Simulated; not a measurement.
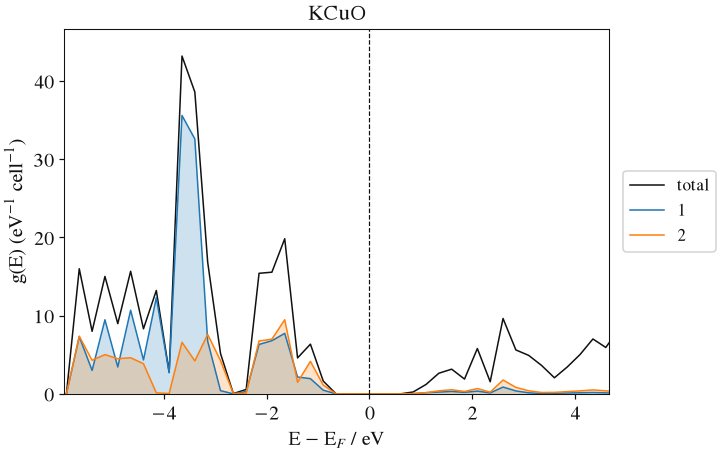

Density of states. Energies are counted from the Fermi level. The partial curves are projected on Löwdin-orthogonalised atomic shells; they sum to less than the total at higher energies, where shells without a projector contribute.

System: KCuO, space group I-4m2, 12 atoms in the cell.

Method: DFT with PBE, PAW plane waves, Ueff = 4.12 eV on Cu d, spin-polarised, 4×4×4 k mesh, 420 eV cutoff, Fermi-Dirac smearing of 0.1 eV.

### Assign each number in the legend. The candidates: Cu 3d, O 2p.

1 is Cu 3d; 2 is O 2p.

### Is there a gap at the Fermi level, and how wide?

There is a gap; over the k points computed it is 1.61 eV.

The run started without moments.

Time and hardware: the run behind this (12 atoms in its input) needed 62 s on 2 threads (processor not recorded). The program was a development build.
